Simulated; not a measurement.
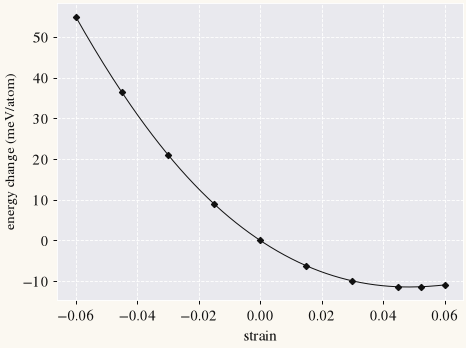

Plotted: energy change against strain.

Calculation: homogeneous strain of a crystal along one Voigt pattern with engineering shear, fractional coordinates fixed, by plane-wave density functional theory with PAW datasets, free energies less that of the undisturbed cell, pressure positive in compression; scalar-relativistic. Level: PBE, no spin polarisation.

### For which of these solids was it computed?
A. Pb, Fm-3m (No. 225), 30.1 Å³/atom, strain pattern [0, 0, 1, 0, 0, 0]
B. SrO, Fm-3m (No. 225), 17.0 Å³/atom, strain pattern [0, 0, 0, 0, 1, 0]
C. CsI, Pm-3m (No. 221), 47.6 Å³/atom, strain pattern [0, 0, 1, 0, 0, 0]

A, Pb: energy change from −11.41 meV/atom to 54.99 meV/atom. The others give: SrO, energy change from 0.00 meV/atom to 4.69 meV/atom; CsI, energy change from −3.01 meV/atom to 6.04 meV/atom.

For CsI, limits of the calculation: reference crystal is not relaxed.

For Pb, limits of the calculation: reference crystal is not relaxed.

For SrO, limits of the calculation: reference crystal is not relaxed.

Timing: 29 of the runs behind this (PBE single point) needed 0.99 to 7.8 s of wall time each (median 3.7 s), on one thread of Arm Neoverse V1 or Arm Neoverse V2. The hosts were shared with other jobs. The program was a development build.
